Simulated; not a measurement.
Consider this structure.

```yaml
crystal:
  lattice:
    - [6.30408, 0.00000, 0.00000]
    - [0.00000, 3.63966, 0.00000]
    - [0.00000, 0.00000, 6.05556]
  atoms:
    - { symbol: Hf, position: [0.00000, 0.00000, 0.00000] }
    - { symbol: S, position: [0.20236, 0.50000, 0.76395] }
    - { symbol: S, position: [0.33333, 0.00000, 0.23605] }
    - { symbol: Hf, position: [0.50000, 0.50000, 0.00000] }
    - { symbol: S, position: [0.70236, 0.00000, 0.76395] }
    - { symbol: S, position: [0.83333, 0.50000, 0.23605] }
```

### Characterise the structure given above.

The solid is HfS₂. Its lattice is base-centred monoclinic, its space group Cm (No. 8). Counting shared atoms by their share gives 2 Hf, 4 S, or 6 atoms. Hf is surrounded by six S in a distorted octahedral arrangement at 2.36 to 2.64 Å. The coordination shell of S holds three Hf in a trigonal pyramidal arrangement at 2.36 to 2.64 Å. Some metal-metal contacts may not be counted. The contacts within bonding distance build HfS2 layers parallel to (001).

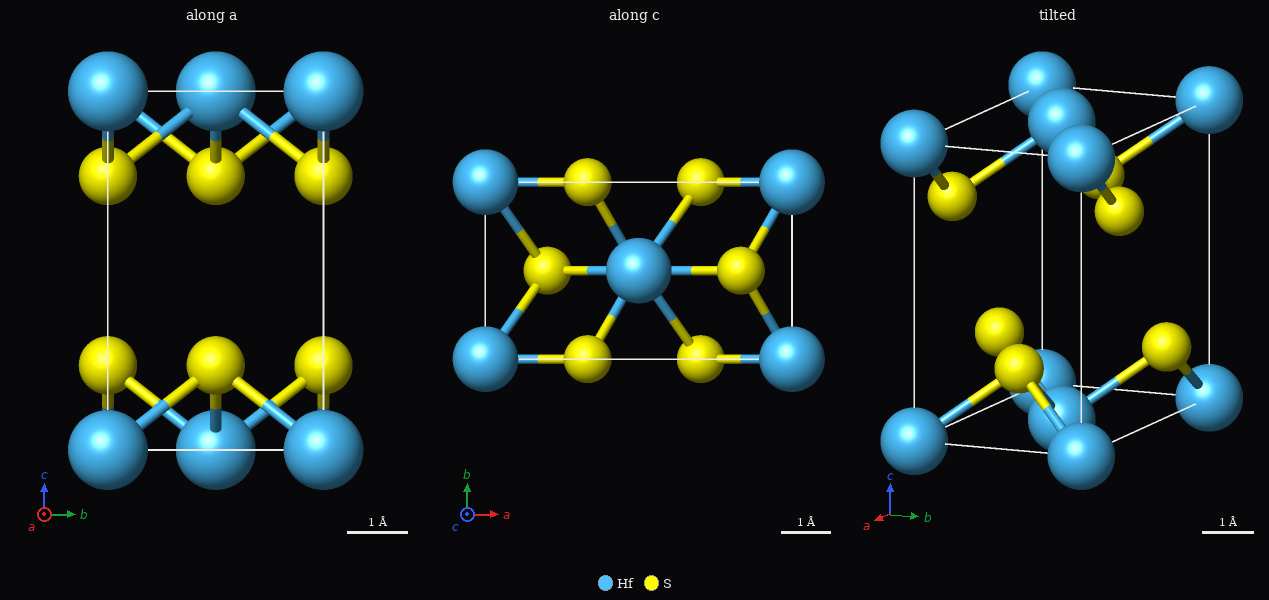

A ball-and-stick rendering, viewed along the a axis, along the c axis and slightly off an axis. The parallelepiped is the conventional unit cell.

The structure was taken from a structure listed in the Materials Project. The cell was then strained or its atoms displaced on purpose. The program was used for an electronic-structure calculation on it.

At this level of theory the cell isn't at rest (force components up to 1.5 eV/Å), so its distances can differ from those at equilibrium, the more so the softer the solid.

The PBE single point behind this (3 atoms in its input) took 32 s on one thread (processor not recorded). The program was a development build.
